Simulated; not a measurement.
**Geometry relaxation of AlAs (part 3 of 3)**

The same run, continued: AlAs (slab, 32 atoms in the cell); DFT PBE+D3(BJ), scalar-relativistic, plane waves, PAW, no spin polarisation; cutoff 420 eV, 2×2×1 k-mesh, Gaussian smearing of 0.05 eV. The structure derives from an entry of the Crystallography Open Database. The input holds or restrains some coordinates. It belongs to a series of runs on one base structure; here: clean slab, lower planes held.

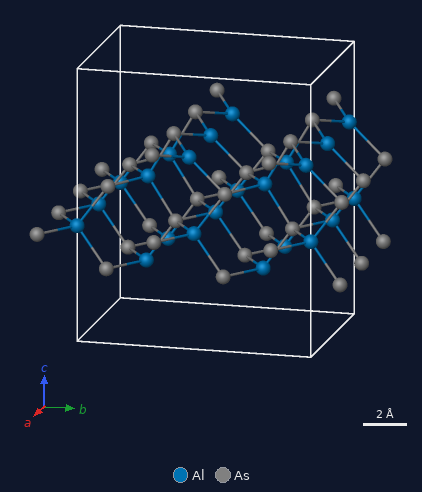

Fig. 1: The geometry at step 3 of the log (ball-and-stick view of the cell of the calculation, with the vacuum cut short, seen slightly off an axis; bonded neighbours outside the cell are drawn too).

**Output, continued**
```
  k-point 3: bands = ["-35.3843", "-35.3843", "-35.3843", "-35.3843", "-35.3784", "-35.3784", "-35.3784", "-35.3784", "-35.3694", "-35.3694", "-35.3694", "-35.3694", "-35.3561", "-35.3561", "-35.3561", "-35.3561", "-35.3497", "-35.3497", "-35.3497", "-35.3497", "-35.3429", "-35.3429", "-35.3429", "-35.3429", "-35.3305", "-35.3305", "-35.3305", "-35.3305", "-35.3302", "-35.3302", "-35.3302", "-35.3302", "-35.3128", "-35.3128", "-35.3128", "-35.3128", "-35.3055", "-35.3055", "-35.3055", "-35.3055",
      "-35.0339", "-35.0339", "-35.0339", "-35.0339", "-35.0216", "-35.0216", "-35.0216", "-35.0216", "-35.0004", "-35.0004", "-35.0004", "-35.0004", "-34.9961", "-34.9961", "-34.9961", "-34.9961", "-34.9850", "-34.9850", "-34.9850", "-34.9850", "-34.8689", "-34.8689", "-34.8689", "-34.8689", "-34.8638", "-34.8638", "-34.8638", "-34.8638", "-34.8022", "-34.8022", "-34.8022", "-34.8022", "-34.7768", "-34.7768", "-34.7768", "-34.7768", "-34.7639", "-34.7639", "-34.7639", "-34.7639",
      "-11.8832", "-11.8832", "-11.8832", "-11.8832", "-11.2076", "-11.2076", "-11.2076", "-11.2076", "-10.8036", "-10.8036", "-10.8036", "-10.8036", "-10.4969", "-10.4969", "-10.4969", "-10.4969", "-5.8687", "-5.8687", "-5.8687", "-5.8687", "-5.5412", "-5.5412", "-5.5412", "-5.5412", "-4.8882", "-4.8882", "-4.8882", "-4.8882", "-4.3084", "-4.3084", "-4.3084", "-4.3084", "-3.6568", "-3.6568", "-3.6568", "-3.6568", "-3.6090", "-3.6090", "-3.6090", "-3.6090",
      "-2.9326", "-2.9326", "-2.9326", "-2.9326", "-2.5220", "-2.5220", "-2.5220", "-2.5220", "-2.3454", "-2.3454", "-2.3454", "-2.3454", "-1.9998", "-1.9998", "-1.9998", "-1.9998", "-1.5122", "-1.5122", "-1.5122", "-1.5122", "-0.8868", "-0.8868", "-0.8868", "-0.8868", "0.3247", "0.3247", "0.3247", "0.3247", "1.3433", "1.3433", "1.3433", "1.3433", "2.1483", "2.1483", "2.1483", "2.1483", "2.7412", "2.7412", "2.7412", "2.7412",
      "2.9167", "2.9167", "2.9167", "2.9167", "3.4411", "3.4411", "3.4411", "3.4411", "3.8047", "3.8047", "3.8047", "3.8047", "4.3023", "4.3023", "4.3023", "4.3023"]
--- Relaxed structure (5 steps of the walk, 5 accepted, 0 SCFs on fresh bases) ---
  F+E_penalty+E_count = -86309.74670696 eV   max|allowed force component| = 1.269e-2 eV/Å
  atoms:
    - { symbol: Al, position: [0.25, 0.75, 0.3635076293] }
    - { symbol: Al, position: [0.25, 0.25, 0.3635076293] }
    - { symbol: Al, position: [0.75, 0.75, 0.3635076293] }
    - { symbol: Al, position: [0.75, 0.25, 0.3635076293] }
    - { symbol: As, position: [0.5, 0.125, 0.3635076293] }
    - { symbol: As, position: [0.5, 0.625, 0.3635076293] }
    - { symbol: As, position: [0.0, 0.125, 0.3635076293] }
    - { symbol: As, position: [0.0, 0.625, 0.3635076293] }
    - { symbol: Al, position: [0.5, 0.5, 0.4545025431] }
    - { symbol: Al, position: [0.5, 0.0, 0.4545025431] }
    - { symbol: Al, position: [0.0, 0.5, 0.4545025431] }
    - { symbol: Al, position: [0.0, 0.0, 0.4545025431] }
    - { symbol: As, position: [0.75, 0.875, 0.4545025431] }
    - { symbol: As, position: [0.75, 0.375, 0.4545025431] }
    - { symbol: As, position: [0.25, 0.875, 0.4545025431] }
    - { symbol: As, position: [0.25, 0.375, 0.4545025431] }
    - { symbol: Al, position: [0.75, 0.25167847697467544, 0.5499929488698756] }
    - { symbol: Al, position: [0.75, 0.7516784769746756, 0.5499929488698756] }
    - { symbol: Al, position: [0.25, 0.25167847697467544, 0.5499929488698756] }
    - { symbol: Al, position: [0.25, 0.7516784769746756, 0.5499929488698756] }
    - { symbol: As, position: [2.178888162472814e-35, 0.6274176795000425, 0.5458597997655393] }
    - { symbol: As, position: [1.8032177896326738e-35, 0.12741767950004249, 0.5458597997655393] }
    - { symbol: As, position: [0.5, 0.6274176795000425, 0.5458597997655393] }
    - { symbol: As, position: [0.5, 0.12741767950004249, 0.5458597997655393] }
    - { symbol: Al, position: [6.010725965442247e-35, -0.0363288039489817, 0.6156755771989684] }
    - { symbol: Al, position: [3.005362982721123e-36, 0.4636711960510183, 0.6156755771989684] }
    - { symbol: Al, position: [0.5, -0.0363288039489817, 0.6156755771989684] }
    - { symbol: Al, position: [0.5, 0.4636711960510183, 0.6156755771989684] }
    - { symbol: As, position: [0.25, 0.35924052174193827, 0.6471313156626867] }
    - { symbol: As, position: [0.25, 0.8592405217419383, 0.6471313156626867] }
    - { symbol: As, position: [0.75, 0.35924052174193827, 0.6471313156626867] }
    - { symbol: As, position: [0.75, 0.8592405217419383, 0.6471313156626867] }
```

**Trajectory as extended XYZ (Å, eV, eV/Å), 3 of the 5 frames kept, from step=1 to step=5**
```
32
Lattice="8.0104 0.0000 0.0000 0.0000 11.3284 0.0000 0.0000 0.0000 22.0078" Properties=species:S:1:pos:R:3:forces:R:3 step=1 energy=-86307.26775
Al    2.0026    8.4963    8.0000    0.0000  -0.9284   1.2877
Al    2.0026    2.8321    8.0000    0.0000  -0.9284   1.2877
Al    6.0078    8.4963    8.0000    0.0000  -0.9284   1.2877
Al    6.0078    2.8321    8.0000    0.0000  -0.9284   1.2877
As    4.0052    1.4161    8.0000    0.0000   0.2630  -1.1192
As    4.0052    7.0803    8.0000    0.0000   0.2630  -1.1192
As    0.0000    1.4161    8.0000    0.0000   0.2630  -1.1192
As    0.0000    7.0803    8.0000    0.0000   0.2630  -1.1192
Al    4.0052    5.6642   10.0026    0.0000   0.1160  -0.0258
Al    4.0052    0.0000   10.0026    0.0000   0.1160  -0.0258
Al    0.0000    5.6642   10.0026    0.0000   0.1160  -0.0258
Al    0.0000    0.0000   10.0026    0.0000   0.1160  -0.0258
As    6.0078    9.9123   10.0026    0.0000   0.5494  -0.5458
As    6.0078    4.2481   10.0026    0.0000   0.5494  -0.5458
As    2.0026    9.9123   10.0026    0.0000   0.5494  -0.5458
As    2.0026    4.2481   10.0026    0.0000   0.5494  -0.5458
Al    6.0078    2.8321   12.0052    0.0000   0.1160   0.0258
Al    6.0078    8.4963   12.0052    0.0000   0.1160   0.0258
Al    2.0026    2.8321   12.0052    0.0000   0.1160   0.0258
Al    2.0026    8.4963   12.0052    0.0000   0.1160   0.0258
As    0.0000    7.0803   12.0052    0.0000   0.5494   0.5457
As    0.0000    1.4161   12.0052    0.0000   0.5494   0.5457
As    4.0052    7.0803   12.0052    0.0000   0.5494   0.5457
As    4.0052    1.4161   12.0052    0.0000   0.5494   0.5457
Al    0.0000    0.0000   14.0078    0.0000  -0.9284  -1.2877
Al    0.0000    5.6642   14.0078    0.0000  -0.9284  -1.2877
Al    4.0052    0.0000   14.0078    0.0000  -0.9284  -1.2877
Al    4.0052    5.6642   14.0078    0.0000  -0.9284  -1.2877
As    2.0026    4.2481   14.0078    0.0000   0.2630   1.1193
As    2.0026    9.9123   14.0078    0.0000   0.2630   1.1193
As    6.0078    4.2481   14.0078    0.0000   0.2630   1.1193
As    6.0078    9.9123   14.0078    0.0000   0.2630   1.1193
32
Lattice="8.0104 0.0000 0.0000 0.0000 11.3284 0.0000 0.0000 0.0000 22.0078" Properties=species:S:1:pos:R:3:forces:R:3 step=3 energy=-86309.55181
Al    2.0026    8.4963    8.0000    0.0000  -1.0673   1.3294
Al    2.0026    2.8321    8.0000    0.0000  -1.0673   1.3294
Al    6.0078    8.4963    8.0000    0.0000  -1.0673   1.3294
Al    6.0078    2.8321    8.0000    0.0000  -1.0673   1.3294
As    4.0052    1.4161    8.0000    0.0000   0.3377  -1.2453
As    4.0052    7.0803    8.0000    0.0000   0.3377  -1.2453
As    0.0000    1.4161    8.0000    0.0000   0.3377  -1.2453
As    0.0000    7.0803    8.0000    0.0000   0.3377  -1.2453
Al    4.0052    5.6642   10.0026    0.0000   0.4904   0.2327
Al    4.0052    0.0000   10.0026    0.0000   0.4904   0.2327
Al    0.0000    5.6642   10.0026    0.0000   0.4904   0.2327
Al    0.0000    0.0000   10.0026    0.0000   0.4904   0.2327
As    6.0078    9.9123   10.0026    0.0000   0.5144  -0.3165
As    6.0078    4.2481   10.0026    0.0000   0.5144  -0.3165
As    2.0026    9.9123   10.0026    0.0000   0.5144  -0.3165
As    2.0026    4.2481   10.0026    0.0000   0.5144  -0.3165
Al    6.0078    2.9098   12.0922    0.0000   0.0058   0.2099
Al    6.0078    8.5740   12.0922    0.0000   0.0058   0.2099
Al    2.0026    2.9098   12.0922    0.0000   0.0058   0.2099
Al    2.0026    8.5740   12.0922    0.0000   0.0058   0.2099
As    0.0000    7.1592   12.0151    0.0000  -0.0167   0.0013
As    0.0000    1.4950   12.0151    0.0000  -0.0167   0.0013
As    4.0052    7.1592   12.0151    0.0000  -0.0167   0.0013
As    4.0052    1.4950   12.0151    0.0000  -0.0167   0.0013
Al    0.0000   -0.2363   13.6980    0.0000  -0.2710  -0.3201
Al    0.0000    5.4279   13.6980    0.0000  -0.2710  -0.3201
Al    4.0052   -0.2363   13.6980    0.0000  -0.2710  -0.3201
Al    4.0052    5.4279   13.6980    0.0000  -0.2710  -0.3201
As    2.0026    4.1608   14.2363    0.0000   0.0083   0.1093
As    2.0026    9.8250   14.2363    0.0000   0.0083   0.1093
As    6.0078    4.1608   14.2363    0.0000   0.0083   0.1093
As    6.0078    9.8250   14.2363    0.0000   0.0083   0.1093
32
Lattice="8.0104 0.0000 0.0000 0.0000 11.3284 0.0000 0.0000 0.0000 22.0078" Properties=species:S:1:pos:R:3:forces:R:3 step=5 energy=-86309.74671
Al    2.0026    8.4963    8.0000    0.0000  -1.0712   1.3428
Al    2.0026    2.8321    8.0000    0.0000  -1.0712   1.3428
Al    6.0078    8.4963    8.0000    0.0000  -1.0712   1.3428
Al    6.0078    2.8321    8.0000    0.0000  -1.0712   1.3428
As    4.0052    1.4161    8.0000    0.0000   0.3338  -1.2622
As    4.0052    7.0803    8.0000    0.0000   0.3338  -1.2622
As    0.0000    1.4161    8.0000    0.0000   0.3338  -1.2622
As    0.0000    7.0803    8.0000    0.0000   0.3338  -1.2622
Al    4.0052    5.6642   10.0026    0.0000   0.4131   0.0957
Al    4.0052    0.0000   10.0026    0.0000   0.4131   0.0957
Al    0.0000    5.6642   10.0026    0.0000   0.4131   0.0957
Al    0.0000    0.0000   10.0026    0.0000   0.4131   0.0957
As    6.0078    9.9123   10.0026    0.0000   0.3274  -0.1686
As    6.0078    4.2481   10.0026    0.0000   0.3274  -0.1686
As    2.0026    9.9123   10.0026    0.0000   0.3274  -0.1686
As    2.0026    4.2481   10.0026    0.0000   0.3274  -0.1686
Al    6.0078    2.8511   12.1041    0.0000   0.0003  -0.0047
Al    6.0078    8.5153   12.1041    0.0000   0.0003  -0.0047
Al    2.0026    2.8511   12.1041    0.0000   0.0003  -0.0047
Al    2.0026    8.5153   12.1041    0.0000   0.0003  -0.0047
As    0.0000    7.1076   12.0132    0.0000  -0.0059  -0.0044
As    0.0000    1.4434   12.0132    0.0000  -0.0059  -0.0044
As    4.0052    7.1076   12.0132    0.0000  -0.0059  -0.0044
As    4.0052    1.4434   12.0132    0.0000  -0.0059  -0.0044
Al    0.0000   -0.4115   13.5497    0.0000  -0.0102   0.0050
Al    0.0000    5.2527   13.5497    0.0000  -0.0102   0.0050
Al    4.0052   -0.4115   13.5497    0.0000  -0.0102   0.0050
Al    4.0052    5.2527   13.5497    0.0000  -0.0102   0.0050
As    2.0026    4.0696   14.2419    0.0000   0.0127  -0.0037
As    2.0026    9.7338   14.2419    0.0000   0.0127  -0.0037
As    6.0078    4.0696   14.2419    0.0000   0.0127  -0.0037
As    6.0078    9.7338   14.2419    0.0000   0.0127  -0.0037
```

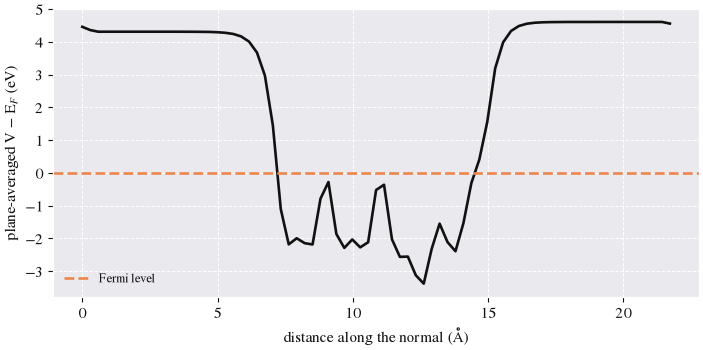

Fig. 2: Plane average of the electrostatic potential energy of an electron across the cell, from the Fermi level. The vacuum level lies 4.61 eV above the Fermi level on the upper side and 4.31 eV on the lower.

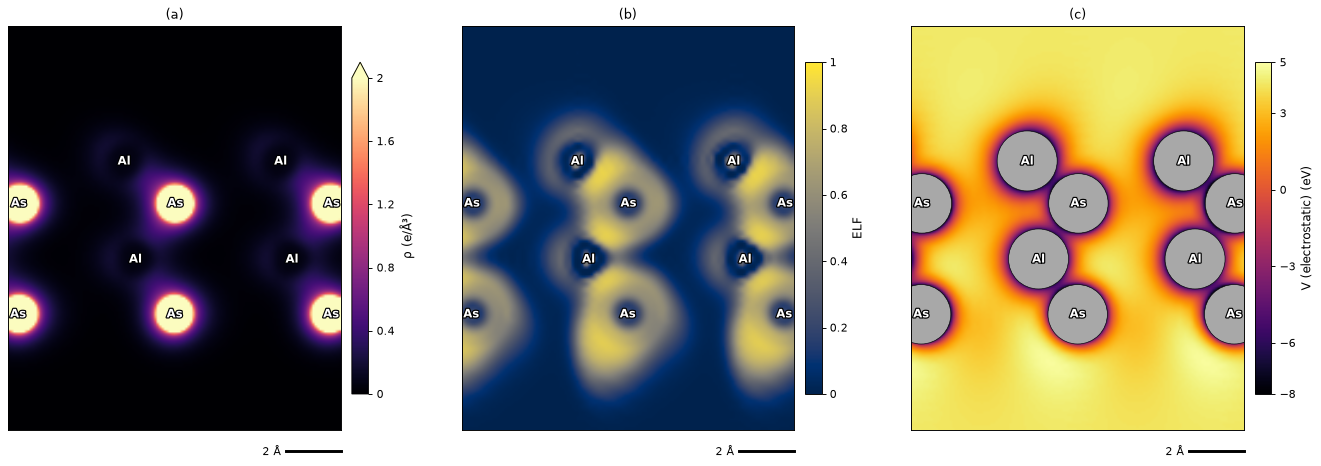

Fig. 3: (a) valence charge density (pseudo); (b) ELF; (c) electrostatic potential energy of an electron on the (100) plane of the calculation cell, a cut from vacuum to vacuum. Grey discs, where drawn, cover atomic cores. Atoms in the plane: As and Al. Al–As (2.45 Å): ρ is about 0.45 e/Å³ halfway; the ELF peaks at about 0.90 between the atoms (a shared electron pair). The density dies away to nearly zero in the vacuum. The fields are those of the smooth PAW valence density.

**Key numbers**

- outcome: converged under the restraints of the input
- electrons treated: 288
- free energy: −86309.7467 eV
- vacuum level above the Fermi level, top face: 4.61 eV
- vacuum level above the Fermi level, bottom face: 4.31 eV
- Fermi energy: −0.300 eV
- gap on the k-point mesh: 0.97 eV
- final volume: 1997.09 Å³
- vacuum level above the Fermi level (upper face): 4.61 eV
- largest force (length of the vector) at the end, held atoms and coordinates included: 1.718 eV/Å
- hardware: 4 threads of Arm Neoverse V1, 24 GiB of memory available, shared host
- wall time: 2.9 min (CPU time 11 min)
- peak memory: 6.1 GiB

**Remarks**

The program warns: the exchange-correlation potential is rough where the density is thin.
